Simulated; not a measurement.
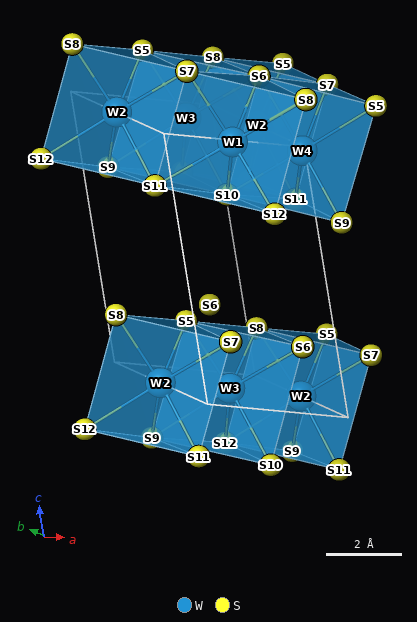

Figure 1. The structure (polyhedral view of the reduced cell, seen slightly off an axis; polyhedra are completed across the faces of the cell; atoms are numbered from 1 in the order of the input).

**Two runs on WS$_{2}$**

System: WS$_{2}$ (P1, 12 atoms in the cell).
Method of run 1: DFT, PBEsol, plane waves, PAW, no spin polarisation.

The structure derives from an entry of the Crystallography Open Database. Text and figures count atoms from 1; the logs count them from 0 in places.

### Input, run 1
```yaml
crystal:
  lattice:
    - [3.1963752766, -5.6781372251, 0.1548418716]
    - [-3.1543503651, -5.6538741312, 0.1219487159]
    - [-0.0192780469, -3.6156217351, -6.6007317395]
  atoms:
    - { symbol: W, position: [0.4925763838, 0.4982458745, 0.008156568] }
    - { symbol: W, position: [0.9985805553, 0.4979224001, -0.0009497321] }
    - { symbol: W, position: [0.4938939048, 1.0024002957, -0.0046021244] }
    - { symbol: W, position: [0.9892118899, 0.9956692391, 0.0168179464] }
    - { symbol: S, position: [0.2535888427, 0.2466013742, 0.7578914701] }
    - { symbol: S, position: [0.7511771759, 0.2546708326, 0.7498801459] }
    - { symbol: S, position: [0.2447926565, 0.7471689369, 0.7586708632] }
    - { symbol: S, position: [0.7529181797, 0.7499247313, 0.7587920794] }
    - { symbol: S, position: [0.080848329, 0.0800433459, 0.2509459043] }
    - { symbol: S, position: [0.5902153138, 0.0827371442, 0.2471145883] }
    - { symbol: S, position: [0.0825960971, 0.5847219646, 0.2410370919] }
    - { symbol: S, position: [0.5948006715, 0.5850938608, 0.2406451988] }
basis:
  ecutwfc: 420
kpoints:
  mp_grid: { grid: [6, 6, 6] }
hamiltonian:
  xc: pbesol
scf:
  occupations: { method: gaussian, width: 0.05 }
  initial_density: { chi_scale: 0.3 }
output:
  forces: true
  eigenvalues: true
  stress: true
```

Command:
```bash
dft run input.yaml --threads 2 --pin off --max-ram 5120MiB --backend cpu --events-out ev --progress --plain --runs-dir out
```

Hardware: 2 threads of Intel Xeon (Granite Rapids), 176 GiB of memory available, shared host.

### Output, shortened to warnings, some set-up lines, iterations and results (run 1)
```
Basis set: ecut = 420 eV, 4711 PW (Γ), exchange–correlation on 90×90×108 points (8 copies of the dense FFT grid, shifted against one another)
Symmetry: 1 space group operations
k-points: 112 of 216 (time reversal used)
Initial density: superposition of atomic densities (chi_scale 0.3, normalization cell, long waves kept (reshape's long-wave potential 0.15 eV rms))
[...]
SCF iter   1: F=—  HF=-48119.286587 eV  |F-HF|=—  |Δ(HF+E_count)|=         —  Δρ=5.00e-2  dr2=2.57e1  ethr=3.10e-3  ⟨swp⟩=6.1  Hψ=28953  notcnv=0
SCF iter   2: F=—  HF=-48115.653822 eV  |F-HF|=—  |Δ(HF+E_count)|=    3.63e0  Δρ=2.57e-2  dr2=2.63e0  ethr=3.10e-3  ⟨swp⟩=3.0  Hψ=12637  notcnv=0  defer=639
SCF iter   3: F=—  HF=-48114.988109 eV  |F-HF|=—  |Δ(HF+E_count)|=   6.66e-1  Δρ=1.14e-2  dr2=1.03e0  ethr=2.53e-3  ⟨swp⟩=2.2  Hψ=10032  notcnv=0  defer=303
SCF iter   4: F=—  HF=-48114.774129 eV  |F-HF|=—  |Δ(HF+E_count)|=   2.14e-1  Δρ=3.59e-3  dr2=5.12e-2  ethr=9.86e-4  ⟨swp⟩=2.8  Hψ=11101  notcnv=0  defer=334
SCF iter   5: F=—  HF=-48114.786069 eV  |F-HF|=—  |Δ(HF+E_count)|=   1.19e-2  Δρ=3.19e-3  dr2=7.18e-2  ethr=4.93e-5  ⟨swp⟩=2.3  Hψ=11566  notcnv=0  defer=338
SCF iter   6: F=—  HF=-48114.779922 eV  |F-HF|=—  |Δ(HF+E_count)|=   6.15e-3  Δρ=7.01e-4  dr2=2.62e-3  ethr=4.93e-5  ⟨swp⟩=2.1  Hψ=10135  notcnv=0  defer=338
SCF iter   7: F=—  HF=-48114.781081 eV  |F-HF|=—  |Δ(HF+E_count)|=   1.16e-3  Δρ=3.29e-4  dr2=4.99e-4  ethr=2.52e-6  ⟨swp⟩=2.0  Hψ=10263  notcnv=0  defer=226
SCF iter   8: F=—  HF=-48114.781212 eV  |F-HF|=—  |Δ(HF+E_count)|=   1.30e-4  Δρ=2.27e-4  dr2=3.22e-4  ethr=4.80e-7  ⟨swp⟩=2.0  Hψ=9627  notcnv=0  defer=226
SCF iter   9: F=—  HF=-48114.781195 eV  |F-HF|=—  |Δ(HF+E_count)|=   1.68e-5  Δρ=5.67e-5  dr2=8.46e-6  ethr=3.10e-7  ⟨swp⟩=2.0  Hψ=8961  notcnv=0  defer=226
SCF iter  10: F=—  HF=-48114.781171 eV  |F-HF|=—  |Δ(HF+E_count)|=   2.40e-5  Δρ=2.00e-5  dr2=1.23e-6  ethr=8.13e-9  ⟨swp⟩=2.0  Hψ=10733  notcnv=0  defer=226
SCF iter  11: F=—  HF=-48114.781173 eV  |F-HF|=—  |Δ(HF+E_count)|=   1.96e-6  Δρ=7.95e-6  dr2=3.69e-7  ethr=1.18e-9  ⟨swp⟩=2.0  Hψ=10520  notcnv=0  defer=226
SCF iter  12: F=—  HF=-48114.781173 eV  |F-HF|=—  |Δ(HF+E_count)|=   6.82e-8  Δρ=5.62e-6  dr2=1.90e-7  ethr=3.54e-10  ⟨swp⟩=2.0  Hψ=9629  notcnv=0  defer=226
SCF iter  13: F=-48114.781173 eV  HF=-48114.781173 eV  |F-HF|=1.87e-9  |Δ(HF+E_count)|=   7.46e-9  Δρ=1.57e-6  dr2=1.29e-8  ethr=9.62e-11  ⟨swp⟩=10.7  Hψ=25282  notcnv=0
SCF 1 converged in 13 iterations: F = -48114.781173 eV  dr2 = 1.29e-8
SCF converged after 13 iterations
Free energy (F): -48114.781173 eV
Harris-Foulkes:  -48114.781173 eV  (|F-HF|=1.87e-9)
Internal energy: -48114.781173 eV  (E = F + TS)
E sigma→0 (E₀):  -48114.781173 eV
Fermi energy:    9.958301 eV
--- Per-component energies (eV) ---
  E_band       = -938.697927
  E_kinetic    = 2637.414927
  E_local      = -8073.254003  (includes V_loc(G=0)·N_el)
  E_nonlocal   = 240.457866
  E_hartree    = 3224.563416
  E_xc         = -1822.954680
  E_vxc        = -1644.504286  (∫ρ·V_xc dr)
  E_paw        = -38416.352901  (= ΣΔE_a)
  E_vpaw       = -547.946588  (= ΣTr[D̂ρ^β])
  E_aug_tail   = -0.000236  (compensation charges beyond the density's cutoff)
  E_ewald      = -5906.038326
  E_core_change = 1.382763  (= ΣΔE_core)
  E_smearing   = -0.000000  (= −TS)
  E_closure    = 0.000000  (closes the sum)
  Σ components = -48114.781173   (vs F -48114.781173, Δ=0.00e0)
--- Forces (eV/Å), atoms counted from 1 ---
  atom   1  W      0.42337134    -0.41429036     1.06125274
  atom   2  W      0.34248801    -0.40508562    -0.26704973
  atom   3  W      0.65194051    -1.32772637    -1.11196344
  atom   4  W      0.22586473    -0.20069274     2.33878389
  atom   5  S     -0.58331855     1.22867571    -1.19720052
  atom   6  S     -0.09793576     0.65822352    -2.53759089
  atom   7  S     -0.26229348     0.35613125    -1.91402319
  atom   8  S     -0.30670729     1.21362389    -1.16966523
  atom   9  S      0.10881718    -0.85789204     1.58722230
  atom  10  S     -0.47880748     0.26063740     1.33705157
  atom  11  S      0.32122302    -0.42801819     0.68768870
  atom  12  S     -0.34464349    -0.08357575     1.18549087
  max |Σ_I F_I| component: 1.07e-5 eV/Å
--- Stress (GPa, compression-positive) ---
       -7.359012       0.267504      -1.009143
        0.267504     -12.103798       5.365511
       -1.009143       5.365511     -13.440577
  P = ⅓ Tr σ = -10.9678 GPa (-109.678 kbar)
```

The input of run 2 differs as follows (lines with − go, lines with + come):
```diff
-  initial_density: { chi_scale: 0.3 }
```

Predict how the results change.

Both reach the same energy, so the change doesn't alter the result. The SCF takes 9 iterations against 13. The two runs start from different initial densities, which also moves the count.

### Output, shortened to warnings, some set-up lines, iterations and results (run 2)
```
Basis set: ecut = 420 eV, 4711 PW (Γ), exchange–correlation on 90×90×108 points (8 copies of the dense FFT grid, shifted against one another)
Symmetry: 1 space group operations
k-points: 112 of 216 (time reversal used)
Initial density: superposition of atomic densities (neutral atoms: chi_scale 0, normalization atom), corrected by the library's trained network
[...]
SCF iter   1: F=—  HF=-48114.825611 eV  |F-HF|=—  |Δ(HF+E_count)|=         —  Δρ=8.65e-3  dr2=4.10e-1  ethr=1.77e-3  ⟨swp⟩=6.2  Hψ=29322  notcnv=0
SCF iter   2: F=—  HF=-48114.779482 eV  |F-HF|=—  |Δ(HF+E_count)|=   4.61e-2  Δρ=3.43e-3  dr2=2.13e-2  ethr=3.95e-4  ⟨swp⟩=2.2  Hψ=10091  notcnv=0  defer=649
SCF iter   3: F=—  HF=-48114.779570 eV  |F-HF|=—  |Δ(HF+E_count)|=   8.84e-5  Δρ=1.86e-3  dr2=5.05e-3  ethr=2.05e-5  ⟨swp⟩=2.0  Hψ=9269  notcnv=0  defer=313
SCF iter   4: F=—  HF=-48114.781229 eV  |F-HF|=—  |Δ(HF+E_count)|=   1.66e-3  Δρ=6.41e-4  dr2=1.71e-3  ethr=4.86e-6  ⟨swp⟩=2.0  Hψ=9641  notcnv=0  defer=313
SCF iter   5: F=—  HF=-48114.781181 eV  |F-HF|=—  |Δ(HF+E_count)|=   4.78e-5  Δρ=1.55e-4  dr2=4.78e-5  ethr=1.65e-6  ⟨swp⟩=2.0  Hψ=8995  notcnv=0  defer=313
SCF iter   6: F=—  HF=-48114.781170 eV  |F-HF|=—  |Δ(HF+E_count)|=   1.09e-5  Δρ=3.94e-5  dr2=5.44e-6  ethr=4.60e-8  ⟨swp⟩=2.0  Hψ=10409  notcnv=0  defer=313
SCF iter   7: F=—  HF=-48114.781173 eV  |F-HF|=—  |Δ(HF+E_count)|=   2.17e-6  Δρ=2.11e-5  dr2=2.31e-6  ethr=5.23e-9  ⟨swp⟩=2.0  Hψ=9685  notcnv=0  defer=313
SCF iter   8: F=—  HF=-48114.781173 eV  |F-HF|=—  |Δ(HF+E_count)|=   1.43e-7  Δρ=1.03e-5  dr2=4.32e-7  ethr=2.22e-9  ⟨swp⟩=2.0  Hψ=9408  notcnv=0  defer=313
SCF iter   9: F=-48114.781173 eV  HF=-48114.781173 eV  |F-HF|=1.89e-8  |Δ(HF+E_count)|=   1.97e-7  Δρ=3.48e-6  dr2=5.52e-8  ethr=9.62e-11  ⟨swp⟩=9.8  Hψ=26535  notcnv=0
SCF 1 converged in 9 iterations: F = -48114.781173 eV  dr2 = 5.52e-8
SCF converged after 9 iterations
Free energy (F): -48114.781173 eV
Harris-Foulkes:  -48114.781173 eV  (|F-HF|=1.89e-8)
Internal energy: -48114.781173 eV  (E = F + TS)
E sigma→0 (E₀):  -48114.781173 eV
Fermi energy:    9.958324 eV
--- Per-component energies (eV) ---
  E_band       = -938.696184
  E_kinetic    = 2637.415540
  E_local      = -8073.255816  (includes V_loc(G=0)·N_el)
  E_nonlocal   = 240.458144
  E_hartree    = 3224.564681
  E_xc         = -1822.954634
  E_vxc        = -1644.504212  (∫ρ·V_xc dr)
  E_paw        = -38416.353290  (= ΣΔE_a)
  E_vpaw       = -547.946834  (= ΣTr[D̂ρ^β])
  E_aug_tail   = -0.000236  (compensation charges beyond the density's cutoff)
  E_ewald      = -5906.038326
  E_core_change = 1.382763  (= ΣΔE_core)
  E_smearing   = -0.000000  (= −TS)
  E_closure    = 0.000000  (closes the sum)
  Σ components = -48114.781173   (vs F -48114.781173, Δ=0.00e0)
--- Forces (eV/Å), atoms counted from 1 ---
  atom   1  W      0.42336663    -0.41428532     1.06120378
  atom   2  W      0.34250312    -0.40509149    -0.26708316
  atom   3  W      0.65192518    -1.32772657    -1.11199228
  atom   4  W      0.22587063    -0.20070247     2.33874869
  atom   5  S     -0.58331112     1.22867932    -1.19720889
  atom   6  S     -0.09792585     0.65822503    -2.53759494
  atom   7  S     -0.26230444     0.35612614    -1.91402277
  atom   8  S     -0.30671485     1.21362140    -1.16965056
  atom   9  S      0.10881817    -0.85787945     1.58723338
  atom  10  S     -0.47879400     0.26063759     1.33705309
  atom  11  S      0.32120924    -0.42802048     0.68768951
  atom  12  S     -0.34464538    -0.08357947     1.18547926
  max |Σ_I F_I| component: 1.45e-4 eV/Å
--- Stress (GPa, compression-positive) ---
       -7.358997       0.267500      -1.009142
        0.267500     -12.103802       5.365511
       -1.009142       5.365511     -13.440692
  P = ⅓ Tr σ = -10.9678 GPa (-109.678 kbar)
```

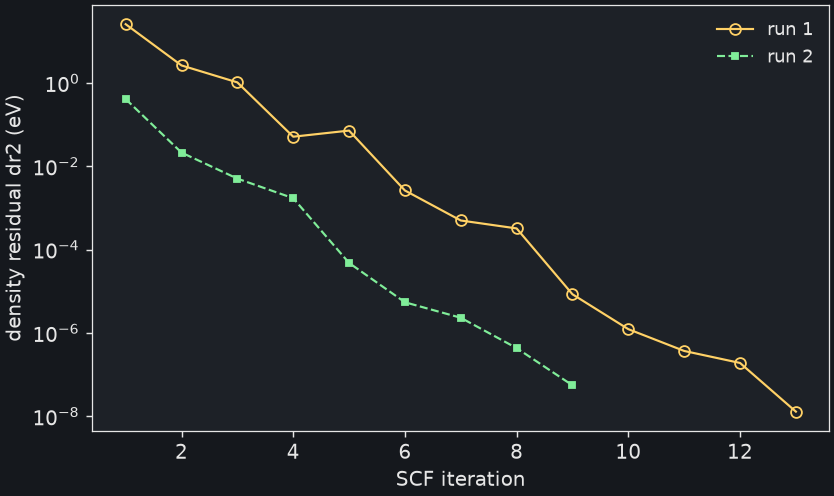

Figure 2. Convergence of the two runs: density residual dr2 against the SCF iteration. Run 1 takes 13 iterations in all, and run 2 takes 9.

### The two runs side by side

| quantity | run 1 | run 2 |
| --- | --- | --- |
| outcome | converged | converged |
| free energy per atom (eV) | −4009.5651 | −4009.5651 |
| gap on the mesh (eV) | 1.16 | 1.16 |
| pressure (GPa) | −10.97 | −10.97 |
| largest force (eV/Å) | 2.623 | 2.623 |
| SCF iterations | 13 | 9 |
| irreducible k-points | 112 | 112 |
| plane waves at Γ | 4711 | 4711 |
| wall time (shared host) | 66 s | 52 s |

For both runs: Spin–orbit coupling is left out, which matters for W. The cell is under a tension of 11.0 GPa at this level, so it is not at its volume of zero pressure.
